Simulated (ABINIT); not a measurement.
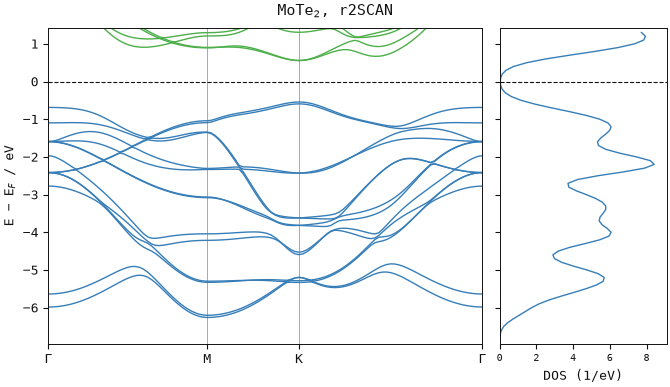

Band structure and density of states. Energies are counted from the Fermi level. The DOS curve is built from the levels of the k mesh with Gaussians 0.55 eV wide, which also blur the band edges; ripples of that width can come from the mesh.

This input was run:

```
# Datasets: ground state, then fixed potential
ndtset 2

# Pseudopotentials
pp_dirpath "./"
pseudos "Te.GGA_PBE-JTH.xml, Mo.GGA_PBE-JTH.xml"

# Structure
acell 6.7281652806 6.7281652805 46.8864907422
rprim
     1.0000000000     0.0000000000     0.0000000000
    -0.5000000000     0.8660254038     0.0000000000
     0.0000000000     0.0000000000     1.0000000000
ntypat 2
znucl 52 42
natom 6
typat 1 1 1 1 2 2
xred
     0.3333333333     0.6666666667     0.2236394800
     0.6666666667     0.3333333333     0.9206288600
     0.6666666667     0.3333333333     0.7763605200
     0.3333333333     0.6666666667     0.0793711400
     0.6666666667     0.3333333333     0.1515414900
     0.3333333333     0.6666666667     0.8484585100

# Plane-wave basis
ecut 18.0
pawecutdg 36.0

# Exchange and correlation
ixc -497498
usekden 1
pawxcdev 0

# Bands and occupations
occopt 3
tsmear 0.05 eV

# SCF cycle
nstep 100

# Output
iomode 3
prtwf 0
prteig 0
prtebands 0
enunit 1
prtden1 1
prtkden1 1

# Dataset 1
kptopt1 1
ngkpt1 9 9 2
nshiftk1 1
shiftk1 0.0 0.0 0.0
nband1 32
tolvrs1 1.0e-7

# Dataset 2: bands along G-M-K-G-A-L-H-A
iscf2 -2
getden2 1
getkden2 1
nband2 38
nbdbuf2 4
tolwfr2 1.0e-11
kptopt2 -7
ndivsm2 5
prteig2 1
kptbounds2
     0.0000000000     0.0000000000     0.0000000000
     0.5000000000     0.0000000000     0.0000000000
     0.3333333333     0.3333333333     0.0000000000
     0.0000000000     0.0000000000     0.0000000000
     0.0000000000     0.0000000000     0.5000000000
     0.5000000000     0.0000000000     0.5000000000
     0.3333333333     0.3333333333     0.5000000000
     0.0000000000     0.0000000000     0.5000000000
```

System: a slab of MoTe2, 6 atoms in the cell.

Method: r2SCAN, JTH PAW PBE v2.0, no spin polarisation, no spin-orbit coupling, 9×9×2 k mesh, 490 eV cutoff, Fermi-Dirac smearing of 0.05 eV (ABINIT 10.8.3 (patched build)).

Question: Metal, semiconductor or insulator, and what is the gap?

Answer: A semiconductor. The gap along this path is 1.10 eV and direct: both edges lie at K.

Question: How many bands meet at the valence-band top?

Answer: The top valence level at K is a single band, not degenerate (spin aside). The next level lies only 0.05 eV lower.

Meta-GGAs are numerically delicate in the vacuum of a slab. The PAW data sets were made with another functional. Spin-orbit coupling is left out, which matters for Te and Mo. The spacing between the layers, which shifts such gaps, was taken as given. LDA, GGA and most meta-GGA functionals understate gaps.

Run time: the r2SCAN band structure behind this (6 atoms in its input) needed 22 min on 4 MPI ranks of Arm Neoverse V1. Command: `mpirun --bind-to none -np 4 abinit run.abi > log 2>&1`. The host was shared with other jobs.
